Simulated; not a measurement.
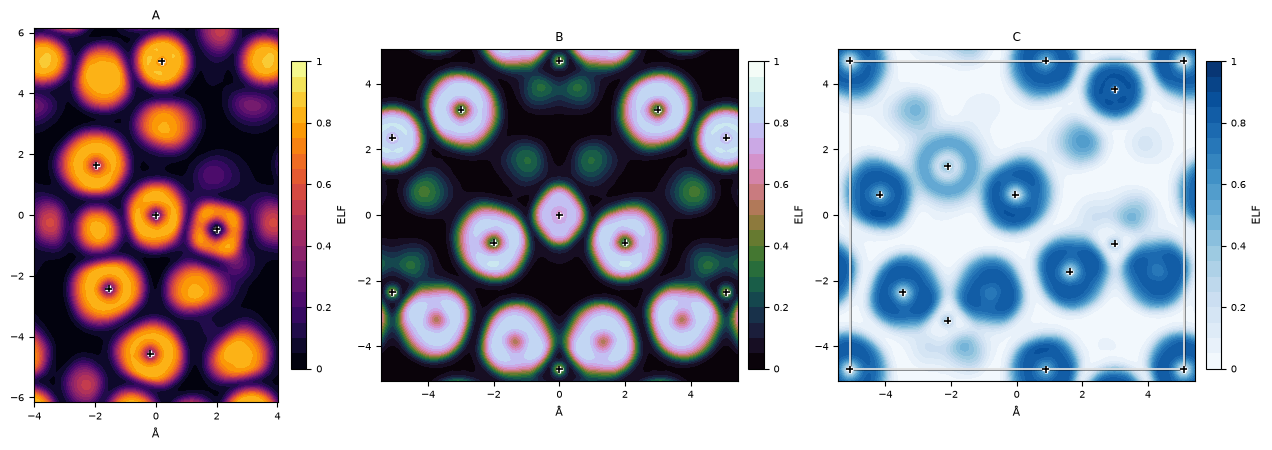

The electron localisation function of 3 systems, each on a plane through atoms (crosses mark nuclei in the plane).

All numbers below come from DFT PBE, scalar-relativistic, plane waves, PAW.

System 1: Hf$_{7}$TaO$_{16}$ (cell with a defect), the (110) plane of the calculation cell. Spin-polarised.

```
Ta Hf O
1.0
    -4.26780    0.00000   -5.27153
     5.16092    5.21212   -0.00536
     5.16092   -5.21212   -0.00536
Ta Hf O
1 7 16
Direct
  0.29332 0.01108 0.55914
  0.29191 0.51249 0.05563
  0.20993 0.43997 0.48951
  0.20728 0.94542 0.98948
  0.70839 0.48705 0.94413
  0.70752 0.98663 0.44516
  0.79113 0.05547 0.01399
  0.79217 0.55421 0.51181
  0.02392 0.09986 0.35884
  0.02359 0.60757 0.86476
  0.47716 0.13772 0.89195
  0.47906 0.63560 0.39542
  0.97774 0.39231 0.13742
  0.97964 0.89277 0.63364
  0.52267 0.35956 0.60596
  0.52270 0.86745 0.11117
  0.64326 0.02691 0.69236
  0.65065 0.52211 0.19480
  0.84638 0.80531 0.97146
  0.85264 0.30423 0.47781
  0.35255 0.48181 0.80698
  0.34681 0.98088 0.30824
  0.15303 0.69867 0.52338
  0.14654 0.19494 0.01694
```

System 2: Hf$_{5}$Si$_{6}$AsO$_{24}$ (cell charge +1, with a compensating background) (cell with a defect), the (110) plane of the calculation cell. 

System 3: Hf$_{5}$VSi$_{6}$O$_{24}$ (cell with a defect), the (110) plane of the calculation cell. Spin-polarised.

```
V Hf Si O
1.0
     0.00000   -6.64491    0.00000
     6.64491    0.00000    0.00000
    -3.32245    3.32245    9.02242
V Hf Si O
1 5 6 24
Direct
  0.00000 0.00000 0.00000
  0.66700 0.66700 0.33400
  0.33300 0.33300 0.66600
  0.58058 0.08058 0.16116
  0.25000 0.75000 0.50000
  0.91942 0.41942 0.83884
  0.08345 0.58345 0.16690
  0.75000 0.25000 0.50000
  0.41655 0.91655 0.83310
  0.16373 0.16373 0.32747
  0.83627 0.83627 0.67253
  0.50000 0.50000 0.00000
  0.62313 0.43952 0.87903
  0.28013 0.10083 0.20166
  0.95860 0.77518 0.55036
  0.02308 0.70926 0.04615
  0.68921 0.37273 0.37841
  0.35569 0.04004 0.71137
  0.02308 0.33690 0.04615
  0.68921 0.00568 0.37841
  0.35569 0.67133 0.71137
  0.92153 0.10083 0.20166
  0.59176 0.77518 0.55036
  0.25590 0.43952 0.87903
  0.56048 0.37687 0.12097
  0.22482 0.04140 0.44964
  0.89917 0.71987 0.79834
  0.95996 0.64431 0.28863
  0.62727 0.31079 0.62159
  0.29074 0.97692 0.95385
  0.32867 0.64431 0.28863
  0.99432 0.31079 0.62159
  0.66310 0.97692 0.95385
  0.22482 0.40824 0.44964
  0.89917 0.07847 0.79834
  0.56048 0.74410 0.12097
```

> Match each panel to its system.

Panel A is system 1, Hf$_{7}$TaO$_{16}$: the plane holds Ta, Hf and O. Ta–O (2.05 Å): the ELF peaks at about 0.85 in the valence shell of O, 0.6 Å from its nucleus, and drops to about 0.20 between the two atoms: no shared electron pair shows on this line. Panel B is system 3, Hf$_{5}$VSi$_{6}$O$_{24}$: the plane holds V, Hf, Si and O. Panel C is system 2, Hf$_{5}$Si$_{6}$AsO$_{24}$: the plane holds As, Hf, Si and O. Si–O (1.64 Å): the ELF peaks at about 0.85 between the atoms: a polar covalent bond.

Timing: 3 timed runs behind this (PBE relaxation; inputs of 24 to 36 atoms) took 23 to 76 s of wall time each, on 8 threads of Arm Neoverse V1 or Arm Neoverse V2. Launch command: `dft run input.yaml --threads 8 --pin off --max-ram 16384MiB --backend cpu --events-out ev --progress --plain --runs-dir out`. The hosts were shared, so the times are rough. The program was a development build.
